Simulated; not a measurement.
## Electronic structure of DyAg in real space

```
Dy Ag
1.0
     3.76917    0.00000    0.00000
     0.00000    3.76917    0.00000
     0.00000    0.00000    3.76917
Dy Ag
1 1
Direct
  0.50000 0.50000 0.50000
  0.00000 0.00000 0.00000
```

Space group Pm-3m; the SCF solution may not be the lowest one; no Hubbard U on the f states and no spin–orbit coupling; spin-polarised.

Method: Kohn-Sham DFT of a periodic cell, BLYP, built-in PAW.

Core electrons are frozen (PAW), and the valence fields are smoothed inside the atomic spheres.

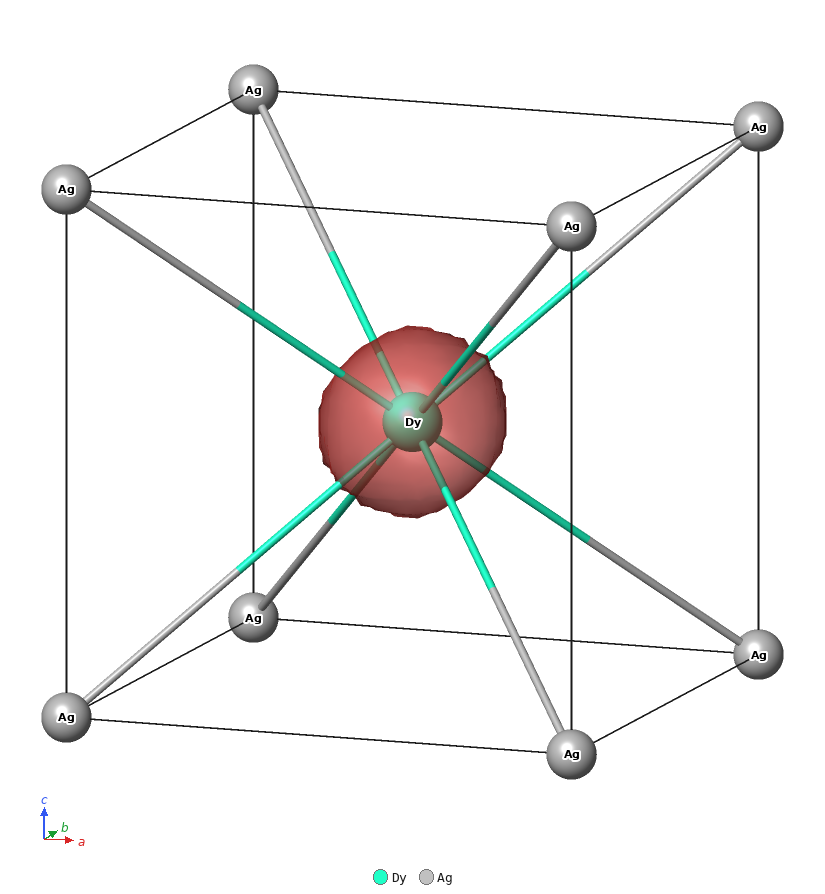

Figure 1. Isosurface of the spin density (up minus down) at +0.8 e/Å³ (red), seen slightly off an axis. Sticks mark near contacts.

**Which atoms carry the moments, and with what signs?**

The largest spin moments sit on Dy: +4.5 μB in one cell of 2 atoms: parallel main moments, as the calculation's own cell holds one site of this kind. The cell of the calculation (2 atoms) carries 4.6 μB of net spin moment.

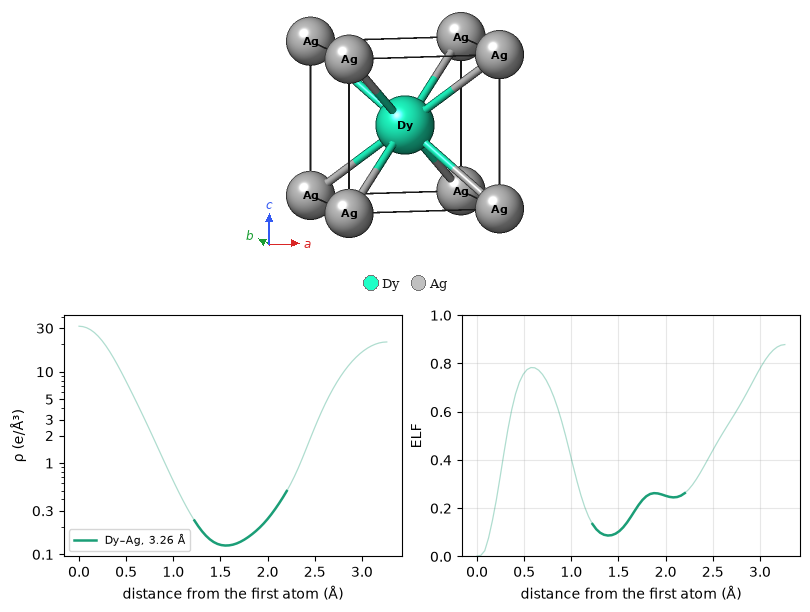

Figure 2. Valence electron density and ELF along straight lines between neighbouring atoms. Thin, pale parts lie inside the atomic spheres. The structure is drawn too.

**What can be read from the curves?**

Dy–Ag (3.26 Å): the density is about 0.13 e/Å³ at the midpoint; the ELF is about 0.15 at the midpoint (no localised pair shows between them).

Timing: the BLYP cell relaxation behind this (2 atoms in its input) took 9 s on 2 threads of Intel Xeon 6975P-C (Granite Rapids), with a peak memory of 0.39 GiB. The command was `dft run input.yaml --threads 2 --pin off --max-ram 5632MiB --backend cpu --events-out ev --progress --plain --runs-dir out`. The host was shared, so the time is rough. The program was a development build.
